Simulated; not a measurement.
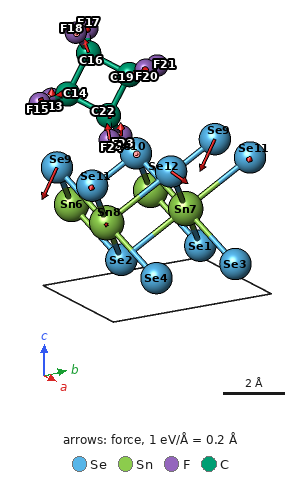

Starting geometry of a slab of composition SnCSe₂F₂ (cut from the P-3m1 phase) with the computed forces as red arrows. The picture is a ball-and-stick view of the cell of the calculation, outlined in the plane, without the vacuum (origin shifted), seen slightly off an axis.

Case: 1 C4F8 a cell, tilted, over a hollow Se-Se-Se site. The slab is the (0 0 1) face of SnSe2 with C4F8 on it. 4 atoms are held fixed.

These are results of DFT PBE+D3(BJ), scalar-relativistic, plane waves, PAW, not measurements.

The input:
```yaml
crystal:
  lattice:
    - [7.6780971922, 0.0, 0.0]
    - [-3.8390485961, 6.6494272212, 0.0]
    - [0.0, 0.0, 24.9080039997]
  atoms:
    - { symbol: Se, position: [0.3333333333, 0.1666666667, 0.321181898] }
    - { symbol: Se, position: [0.3333333333, 0.6666666667, 0.321181898] }
    - { symbol: Se, position: [0.8333333333, 0.1666666667, 0.321181898] }
    - { symbol: Se, position: [0.8333333333, 0.6666666667, 0.321181898] }
    - { symbol: Sn, position: [0.0, 0.0, 0.3851774715] }
    - { symbol: Sn, position: [0.0, 0.5, 0.3851774715] }
    - { symbol: Sn, position: [0.5, 0.0, 0.3851774715] }
    - { symbol: Sn, position: [0.5, 0.5, 0.3851774715] }
    - { symbol: Se, position: [0.1666666667, 0.3333333333, 0.4491730449] }
    - { symbol: Se, position: [0.1666666667, 0.8333333333, 0.4491730449] }
    - { symbol: Se, position: [0.6666666667, 0.3333333333, 0.4491730449] }
    - { symbol: Se, position: [0.6666666667, 0.8333333333, 0.4491730449] }
    - { symbol: F, position: [0.0274232592, 0.3602099635, 0.533077801] }
    - { symbol: C, position: [0.2111485235, 0.3813538604, 0.5476955921] }
    - { symbol: F, position: [0.2148554167, 0.2035723785, 0.5424844158] }
    - { symbol: C, position: [0.2848571946, 0.4812248458, 0.602416958] }
    - { symbol: F, position: [0.153743082, 0.5313702118, 0.6268548857] }
    - { symbol: F, position: [0.3411752396, 0.3747326268, 0.6362615005] }
    - { symbol: C, position: [0.4633561035, 0.6600560279, 0.5754778263] }
    - { symbol: F, position: [0.6470813678, 0.6811999248, 0.5900956174] }
    - { symbol: F, position: [0.4596492103, 0.8378375098, 0.5806890026] }
    - { symbol: C, position: [0.3896513783, 0.5601744477, 0.5207604752] }
    - { symbol: F, position: [0.3333333333, 0.6666666667, 0.4869119179] }
    - { symbol: F, position: [0.5207509789, 0.5100184084, 0.4963185328] }
basis:
  ecutwfc: 420
kpoints:
  mp_grid: { grid: [3, 3, 1] }
hamiltonian:
  xc: pbe
  dispersion: d3bj
scf:
  occupations: { method: gaussian, width: 0.05 }
output:
  forces: true
  eigenvalues: true
  write_density: true
  write_potential: true
  elf: true
  volumetric_format: npy
relax:
  adjacent_minimum: "off"
  f_tol: 0.04
  max_steps: 100
  constraints: [{ sites: [0, 1, 2, 3] }]
efield:
  axis: 3
  dipole_correction: true
  ramp_width: 0.04
```

Launched with:
```bash
dft run input.yaml --threads 4 --pin off --max-ram 10240MiB --backend cpu --events-out ev --progress --plain --runs-dir out
```

Is this structure relaxed? If not, where do the atoms go?

Answer. It isn't relaxed: the largest force vector, on Se9, is 5.96 eV/Å. The final displacements have little in common with the starting forces (cosine between the two patterns 0.25). After 19 accepted moves (20 points after the start) the energy has fallen by 4.837 eV per cell of the calculation. Largest force component: 5.4 eV/Å at the start, 0.038 eV/Å at the end. 1 step only repeated the SCF at the same geometry. The forces were under the threshold at step 13, but the run went on from there. F21 moves most: 2.38 Å at 20° to the normal (+c side). By element the largest moves are F 2.38 Å, C 2.09 Å, Se 0.02 Å, Sn 0.01 Å. The lattice vectors keep their values. Some distances before and after: Se9–C14 2.480 → 3.790 Å, Se12–F24 2.453 → 3.719 Å, Se12–F23 2.408 → 3.673 Å, Se11–F24 2.448 → 3.686 Å. Bond angles that change, for instance: F17–C16–F18 112.4° → 110.0°.

Limits of the set-up: the periodic images lie only 7.7 Å apart, so the values are limited by the cell's size.

Time and hardware: the PBE+D3(BJ) relaxation behind this (24 atoms in its input) took 20 min (wall time) on 4 threads of Arm Neoverse V1, with a peak memory of 3.9 GiB. The host was shared with other jobs. The program was a development build.
